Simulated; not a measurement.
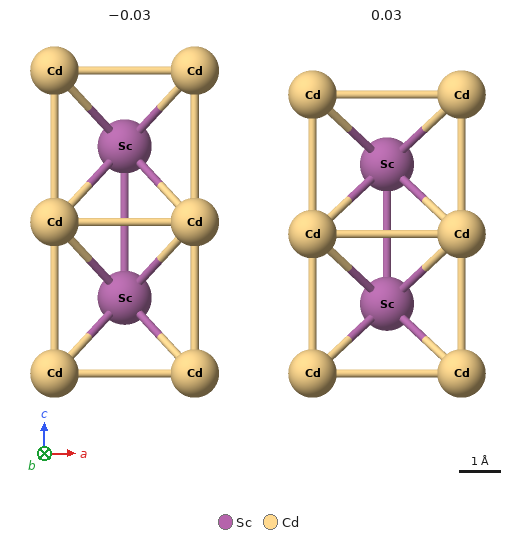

Crystalline ScCd (set up in Pm-3m), under biaxial strain in the a–b plane (c relaxed, atoms fixed by symmetry), with energies (extrapolated to zero smearing) counted from the relaxed crystal, which is the row at zero. The picture shows the first and the last member. Style: ball-and-stick. Shown: the cell of the calculation, repeated 1 × 1 × 2 with one cell outlined, along the b axis.

Computed with an electronic-structure code: DFT PBE, scalar-relativistic, plane waves, PAW. Settings: plane-wave cutoff 420 eV; k-point mesh 12 × 12 × 12; occupations gaussian; smearing width 0.1 eV; no spin polarisation; force threshold 0.008 eV/Å.

| strain | energy (meV/atom) | a (Å) | c (Å) |
| --- | --- | --- | --- |
| −0.03 | 7.55 | 3.437 | 3.709 |
| −0.02 | ? | ? | ? |
| −0.01 | 0.94 | 3.508 | 3.592 |
| 0.0 | 0.00 | 3.543 | 3.543 |
| 0.01 | 0.92 | 3.578 | 3.496 |
| 0.02 | 3.74 | 3.614 | 3.454 |
| 0.03 | 8.64 | 3.649 | 3.414 |

**Fill in the missing row.**

A parabola through three neighbouring rows (−0.03, −0.01, 0.0) gives, with Lagrange weights, (0.3333)(7.55) + (1.0000)(0.94) + (−0.3333)(0.00) = 3.46 meV/atom. The calculation gives 3.55 meV/atom (a = 3.472 Å, c = 3.647 Å). The estimate is 0.09 meV/atom too low. From the first member to the last: Cd–Cd 3.709 → 3.414 Å, Sc–Sc 3.709 → 3.414 Å, Cd–Cd 3.437 → 3.649 Å.

The whole series:

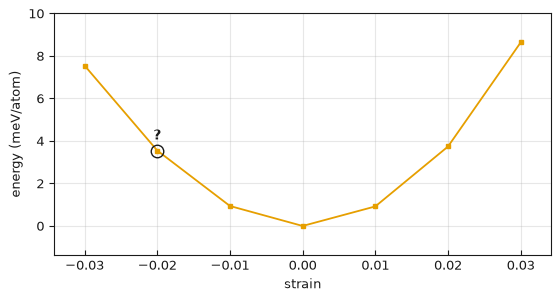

Wall-clock times with 2 atoms in the input, where recorded: PBE single point, 3.1 s; PBE cell relaxation (6 runs), 12 to 15 s each. They ran on one thread (processor not recorded). This isn't a like-for-like benchmark. The program was a development build.
